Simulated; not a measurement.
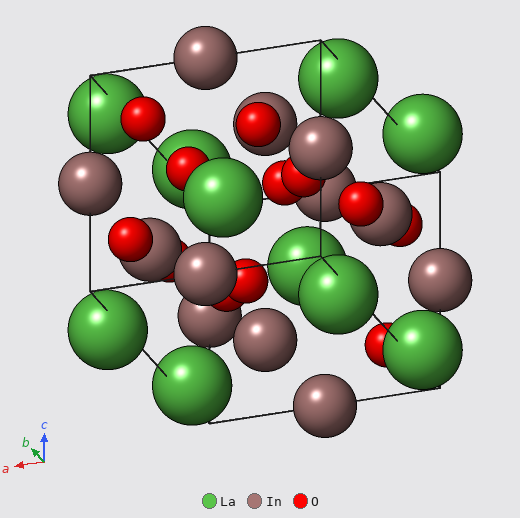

Figure: spheres-only view from a general direction. The parallelepiped is the simulation cell.

Here is the input:
```yaml
crystal:
  lattice:
    - [5.9500887362, 0.0, 0.0]
    - [0.0, 8.2498330821, 0.0]
    - [0.0, 0.0, 5.7350197401]
  atoms:
    - { symbol: La, position: [0.9466427541, 0.25, 0.0154660866] }
    - { symbol: La, position: [0.5533572459, 0.75, 0.5154660866] }
    - { symbol: La, position: [0.4466427541, 0.25, 0.4845339134] }
    - { symbol: La, position: [0.0533572459, 0.75, 0.9845339134] }
    - { symbol: In, position: [0.0, 0.0, 0.5] }
    - { symbol: In, position: [0.5, 0.0, 0.0] }
    - { symbol: In, position: [0.5, 0.5, 0.0] }
    - { symbol: In, position: [0.0, 0.5, 0.5] }
    - { symbol: O, position: [0.0448352891, 0.25, 0.6129108731] }
    - { symbol: O, position: [0.4551647109, 0.75, 0.1129108731] }
    - { symbol: O, position: [0.5448352891, 0.25, 0.8870891269] }
    - { symbol: O, position: [0.9551647109, 0.75, 0.3870891269] }
    - { symbol: O, position: [0.1983018502, 0.059727021, 0.1960129216] }
    - { symbol: O, position: [0.3016981498, 0.940272979, 0.6960129216] }
    - { symbol: O, position: [0.6983018502, 0.440272979, 0.3039870784] }
    - { symbol: O, position: [0.8016981498, 0.559727021, 0.8039870784] }
    - { symbol: O, position: [0.8016981498, 0.940272979, 0.8039870784] }
    - { symbol: O, position: [0.6983018502, 0.059727021, 0.3039870784] }
    - { symbol: O, position: [0.3016981498, 0.559727021, 0.6960129216] }
    - { symbol: O, position: [0.1983018502, 0.440272979, 0.1960129216] }
kpoints:
  mp_grid: { grid: [4, 2, 4] }
  band_path:
    path:
      - [0.0, 0.0, 0.0]
      - [0.5, 0.0, 0.0]
      - [0.5, 0.5, 0.0]
      - [0.0, 0.5, 0.0]
      - [0.0, 0.0, 0.5]
      - [0.5, 0.0, 0.5]
      - [0.5, 0.5, 0.5]
      - [0.0, 0.5, 0.5]
    npoints: 1
hamiltonian:
  xc: pbe0
scf:
  occupations: { method: fixed }
  n_extra_bands: 9
output:
  forces: true
  stress: true
  eigenvalues: true
```

Level of theory and settings: unnamed code, DFT, PBE0, plane waves, PAW, a kinetic-energy cutoff of 420 eV, 4×2×4 k-mesh, no spin polarisation.

### What is the band gap, if any?

An insulator at this level, with a gap of 5.03 eV, direct.

### Give the pressure and its sign.

The computed pressure is -1.1 GPa (stretched: it would shrink).

Origin of the cell: a structure listed in the Materials Project. Earlier steps of the study may have refined or changed the cell and positions. It was run through an electronic-structure code as a DFT input.

The PBE0 single point behind this (20 atoms in its input) needed 3.4 min (wall time) on one NVIDIA H100 GPU, with 2 threads of AMD EPYC 7R13 (Zen 3). The host was shared with other jobs. The program was a development build.
